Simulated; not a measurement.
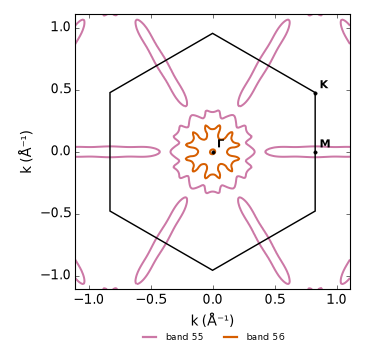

Constant-energy contours of a single layer of Sb2Te4Pb (space group of the slab cell P-3m1), 0.50 eV above the conduction-band minimum (one colour a band).

Computed with DFT PBE, scalar-relativistic, plane waves, PAW; levels and slopes on a dense k mesh at the converged density. No spin polarisation. Mesh 54×54×1, interpolated with the band slopes. Unrelaxed database geometry. The cell comes from a database of computed structures, not from a measurement.

Masses come from a second pass at points close to the extrema; at the energies drawn a band may no longer be parabolic.

Describe the band extrema that these surfaces surround.

Answer. Band 55 forms the conduction edge; band 56 begins 0.29 eV higher (on the K–Γ line). Within this energy: one minimum at Γ, mass 0.097 mₑ in all directions; six equivalent minima on the K–Γ line, 0.32 eV above the edge, principal masses 0.11 and 0.47 mₑ; three equivalent minima at M, 0.44 eV above the edge, principal masses 0.12 and 2.60 mₑ; six equivalent minima on the Γ–M line, 0.45 eV above the edge, principal masses 0.12 and 2.57 mₑ.

And the gap?

Answer. The gap is indirect, 0.76 eV at this level of theory, which underestimates gaps and can reorder valleys that lie close. Another valley lies within 0.05 eV of an edge.

Spin-orbit coupling, left out here, can change the gap, its kind, the place of the band edges and the masses, since the compound holds Sb, Te and Pb.

The run behind this (7 atoms in its input) needed 3.9 min (wall time) on 2 threads of Arm Neoverse V2, with a peak memory of 2.9 GiB. Launch command: `dft run input.yaml --threads 2 --pin off --max-ram 5120MiB --backend cpu --events-out ev --progress --plain --runs-dir out`. The host was shared, and the program was a development build.
